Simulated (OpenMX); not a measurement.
**A series of single points on MgS**

System: MgS (Fm-3m, 2 atoms in the cell).
Method: Kohn-Sham DFT of a periodic cell, PBE, OpenMX 2013 PBE set, no spin polarisation (OpenMX 3.8.5).

The 7 runs differ only in the geometry, by an even scaling of the cell at fixed fractional positions. The structure derives from an entry of the Crystallography Open Database.

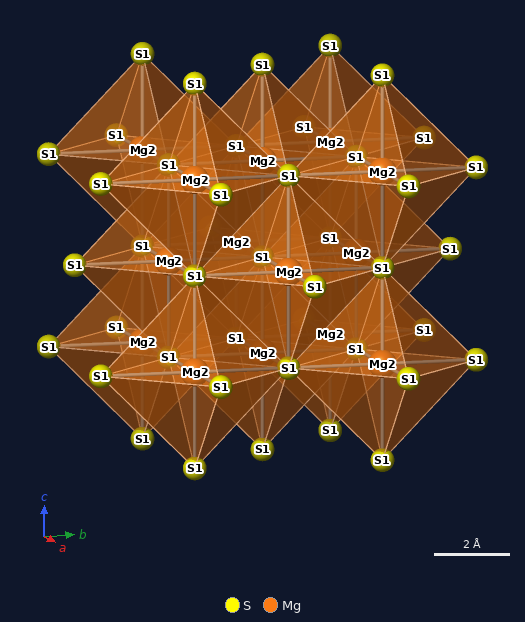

Figure 1. The structure of run 4 (polyhedral view of the cell 4 times as large as that of the calculation, set on its symmetry axes, seen slightly off an axis; polyhedra are completed across the faces of the cell; atoms are numbered from 1 in the order of the input). An atom can appear more than once, as a periodic image.

### Input of run 4
```
System.CurrrentDirectory             ./
System.Name                          MgS
DATA.PATH                            ./DFT_DATA13
level.of.stdout                      1
level.of.fileout                     0
Species.Number                       2
<Definition.of.Atomic.Species
  S   S7.0-s2p2d1f1          S_PBE13
  Mg  Mg7.0-s3p2d1           Mg_PBE13
Definition.of.Atomic.Species>

Atoms.Number                         2
Atoms.SpeciesAndCoordinates.Unit     FRAC
<Atoms.SpeciesAndCoordinates
    1  S     0.5000000000    0.5000000000    0.5000000000   3.000  3.000
    2  Mg    0.0000000000    0.0000000000    0.0000000000   4.000  4.000
Atoms.SpeciesAndCoordinates>

Atoms.UnitVectors.Unit               Ang
<Atoms.UnitVectors
     0.0000000000    2.6016500000    2.6016500000
     2.6016500000    0.0000000000    2.6016500000
     2.6016500000    2.6016500000    0.0000000000
Atoms.UnitVectors>

scf.XcType                           GGA-PBE
scf.SpinPolarization                 off
scf.ElectronicTemperature            580.226
scf.energycutoff                     500.0
scf.maxIter                          100
scf.EigenvalueSolver                 band
scf.Kgrid                            9 9 9
scf.Mixing.Type                      rmm-diisk
scf.Init.Mixing.Weight               0.05
scf.Min.Mixing.Weight                0.001
scf.Max.Mixing.Weight                0.3
scf.Mixing.History                   25
scf.Mixing.StartPulay                8
scf.criterion                        1.0e-8
scf.stress.tensor                    on
MD.Type                              nomd
```

Command:
```bash
openmx MgS.dat -nt 1 > MgS.std
```

Lattice vectors (Å) and fractional positions of run 4:
```
   0.000000    2.601650    2.601650
   2.601650    0.000000    2.601650
   2.601650    2.601650    0.000000
S   0.500000  0.500000  0.500000
Mg  0.000000  0.000000  0.000000
```

Run 2 has the same physical settings and fractional positions; its lattice vectors (Å) are:
```
   0.000000    2.566488    2.566488
   2.566488    0.000000    2.566488
   2.566488    2.566488    0.000000
```

### Results, with one run withheld

| run | volume per atom (Å³) | free energy per atom, from the lowest run given (meV) | gap on the mesh (eV) |
| --- | --- | --- | --- |
| 1 | 16.553 | 31.74 | 2.99 |
| 2 | 16.905 | ? | ? |
| 3 | 17.257 | 7.96 | 2.90 |
| 4 | 17.609 | 2.24 | 2.86 |
| 5 | 17.962 | 0.00 | 2.82 |
| 6 | 18.314 | 1.12 | 2.78 |
| 7 | 18.666 | 4.95 | 2.74 |

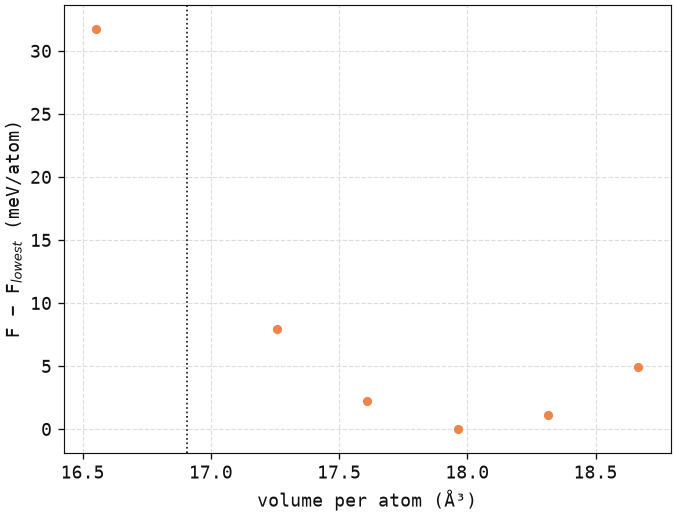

Figure 2. Free energy per atom of the runs given; the dotted line marks run 2.

What should run 2 give?

A cubic polynomial in V^(−2/3) (the Birch–Murnaghan form), fitted to the 6 runs given, misses them by at most 0.05 meV per atom. With x = V^(−2/3) − 0.14722 Å⁻², it reads F = 1.3123 + 1513 x + 4.3997e+05 x² + 7.3187e+05 x³ (meV per atom). At run 2 it gives 17.64 meV per atom, and the run itself gives 17.57. The fit has its minimum at 18.019 Å³ per atom, where V d²F/dV² gives 73 GPa: the bulk modulus at this level, since symmetry fixes the shape and the positions. The gap on the mesh goes, without turning, from 2.99 eV in run 1 to 2.74 eV in run 7; run 2 has 2.95 eV. These are gaps of this functional on this mesh, which can miss the band edges; they aren't the measured gap.

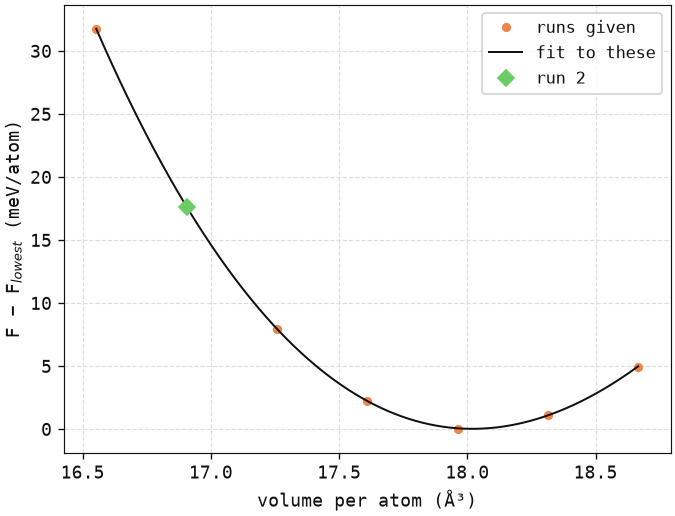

Figure 3. The fit and the withheld run.

### Some lines of the output (run 2)
```
[...]
  Cell_Volume =    228.162542435628 (Bohr^3)
        Total energy (Hartree) at MD = 1
   kloop=0
   kloop=1
   kloop=364
```

Notes: With a small basis of atomic orbitals these values can differ much from converged plane-wave results.

Time and hardware: 7 timed runs behind this (PBE single point; inputs of 2 atoms) needed 64 s to 3 min of wall time each (median 69 s), on one thread of Arm Neoverse V2 or Intel Xeon 6975P-C (Granite Rapids). The hosts were shared with other jobs.
